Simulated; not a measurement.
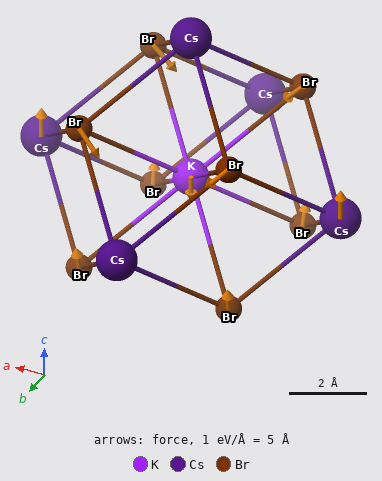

Starting geometry of a defect cell of composition Cs6KBr8 with the computed forces as orange arrows. The picture is a ball-and-stick view of the atoms within 5.8 Å of the atom that moves most (axes of the conventional cell (4 times the calculation's cell) (origin shifted)), seen from a free direction. Lengths and directions refer to the drawn axes.

Case: K on a Cs site beside a Cs vacancy, charge +0, atoms relaxed.

Computed with DFT PBE, scalar-relativistic, plane waves, PAW. Settings: plane-wave cutoff 420 eV; k-point mesh 2 × 2 × 2; occupations gaussian; smearing width 0.02 eV; collinear spin; atoms relaxed in a fixed cell; force threshold 0.02 eV/Å; at most 60 steps.

### What follows when this structure is relaxed?

It isn't relaxed: the largest force vector, on Br atoms, is 0.19 eV/Å. The final displacements follow the starting forces only in part (cosine between the two patterns 0.38). The largest move is that of the K atom, 1.80 Å along −c. Largest moves by element: K 1.80 Å, Cs 0.40 Å, Br 0.17 Å. The cell doesn't change. Near-neighbour distances that change, for instance: Br–K 3.799 → 5.187 Å, Br–K 3.799 → 3.219 Å, Br–Cs 3.799 → 3.665 Å, Br–Cs 3.799 → 3.932 Å. Near contacts open: Br–K (3.80 → 5.19 Å). Bond angles that change, for instance: Br–K–Br 109.5° → 170.6°, Br–K–Br 70.5° → 90.8°, Br–K–Br 70.5° → 88.4°. The energy falls by 0.311 eV per cell of the calculation in 12 accepted moves (13 points after the start). Largest force component: 0.18 eV/Å at the start, 0.007 eV/Å at the end. The line search rejected the trial step at point 10 of the run, counted from 0. The forces were under the threshold at step 9 (counted from 0), but the run went on from there.

The PBE relaxation behind this (15 atoms in its input) needed 5.4 min of wall time on 4 threads of Arm Neoverse N1, with a peak memory of 1.8 GiB. Command: `dft run input.yaml --threads 4 --pin off --max-ram 8192MiB --backend cpu --events-out ev --progress --plain --runs-dir out`. The host was shared with other jobs. The program was a development build.
